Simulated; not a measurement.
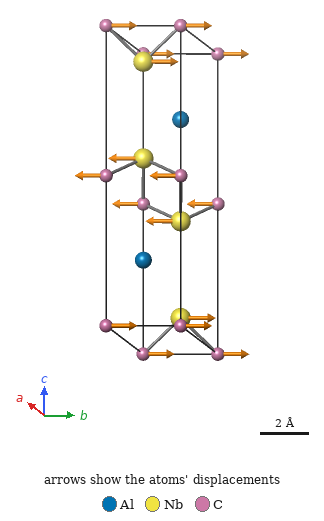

The lowest optical mode of solid Nb2AlC, space group P6₃/mmc (No. 194), at the zone centre. The orange arrows give the relative displacements of the atoms. A ball-and-stick model of the cell of the calculation, seen from a free direction. Only the shorter bonds are drawn.

The calculation used an electronic-structure code, DFT PBE, scalar-relativistic, plane waves, PAW.

The input:
```yaml
crystal:
  lattice:
    - [3.1205866113, 2.9e-09, 0.0]
    - [-1.5602933082, 2.7025072787, 0.0]
    - [0.0, 0.0, 13.9405389527]
  atoms:
    - { symbol: Al, position: [0.3333333333, 0.6666666667, 0.75] }
    - { symbol: Al, position: [0.6666666667, 0.3333333333, 0.25] }
    - { symbol: Nb, position: [0.3333333333, 0.6666666667, 0.0887920317] }
    - { symbol: Nb, position: [0.6666666667, 0.3333333333, 0.5887920317] }
    - { symbol: Nb, position: [0.6666666667, 0.3333333333, 0.9112079683] }
    - { symbol: Nb, position: [0.3333333333, 0.6666666667, 0.4112079683] }
    - { symbol: C, position: [0.0, 0.0, 0.0] }
    - { symbol: C, position: [0.0, 0.0, 0.5] }
basis:
  ecutwfc: 420
kpoints:
  mp_grid: { grid: [12, 12, 4] }
hamiltonian:
  xc: pbe
scf:
  occupations: { method: fermi_dirac, width: 0.15 }
output:
  eigenvalues: true
phonons:
  method: dfpt
  eigenvectors: true
```

Run as
```bash
dft run input.yaml --threads 1 --pin off --max-ram 2560MiB --backend cpu --events-out ev --progress --plain --runs-dir out
```

The frequencies depend somewhat on the k-mesh and the smearing.

Is this crystal at a minimum with respect to the drawn distortion?

Yes: this softest mode has a real frequency, and so have all others here. That speaks for this wave vector alone: the rest of the zone wasn't checked in this run. This is the E₂u mode (doubly degenerate; one member of the set is drawn) at 82 cm⁻¹, the lowest optical level, silent by symmetry (neither infrared- nor Raman-active). The Al atoms stay at rest; all motion is along b; atoms of one kind move against one another, with no net shift of any sublattice; the kinetic energy is shared as Nb 94 %, C 6 %.

Cost: the PBE phonon run behind this took 11 min of wall time on one thread of Intel Xeon 6975P-C (Granite Rapids), with a peak memory of 2.2 GiB. The host was shared, and the program was a development build.
